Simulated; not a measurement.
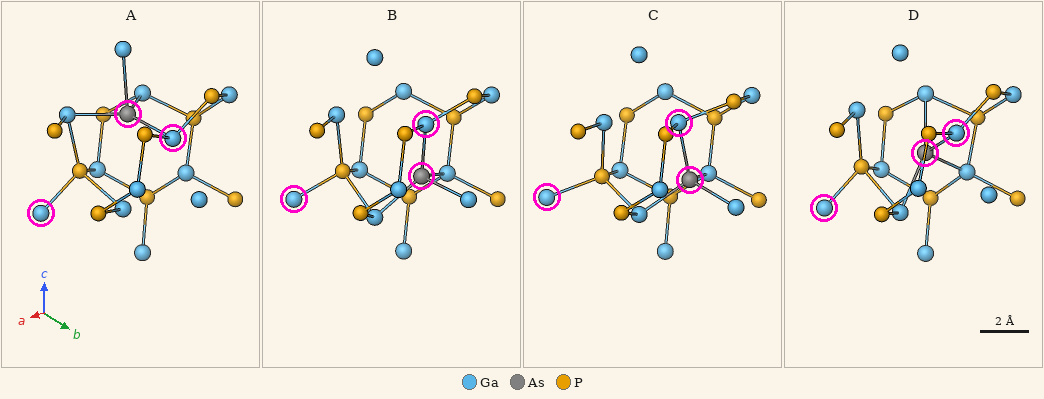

4 geometries from a converged minimum-energy path of a defect cell of composition Ga₆AsP₄ (11 atoms in the cell), shuffled. Style: ball-and-stick. Shown: the atoms within 4.9 Å of the middle of the path, slightly off an axis. The atoms that move most are ringed. Bonds to atoms that aren't drawn are left out.

The calculation used DFT PBE, scalar-relativistic, plane waves, PAW. Settings: plane-wave cutoff 420 eV; k-point mesh 2 × 3 × 3; Gaussian smearing 0.02 eV; 5 movable images; climbing image.

Which frame is the top of the path?

Answer. D. In order along the path, whose images run from 0 to 6: C (image 0, 0.00 eV), B (image 1, +0.19 eV), D (image 3, +1.35 eV), A (image 5, +0.50 eV). The As atom travels furthest, 3.88 Å from end to end, along [0 −1 1], on a path that bends up to 0.69 Å away from the straight line. At the highest image its nearest neighbour (Ga) is 2.41 Å away, against 2.46 Å at the start, and the surrounding atoms stand up to 0.66 Å off the mean of their end positions.

Limits of the set-up: the k-point mesh is coarse for a cell with partly filled bands; the periodic images lie only 6.4 Å apart, so the values are limited by the cell's size.

A run of the PBE path search behind this (11 atoms in its input) took 5.3 min on 4 threads of Intel Xeon 6975P-C (Granite Rapids), with a peak memory of 1.5 GiB. The command was `dft run input.yaml --threads 4 --pin off --max-ram 8192MiB --backend cpu --events-out ev --progress --plain --runs-dir out`. The host was shared, so the time is rough. The program was a development build.
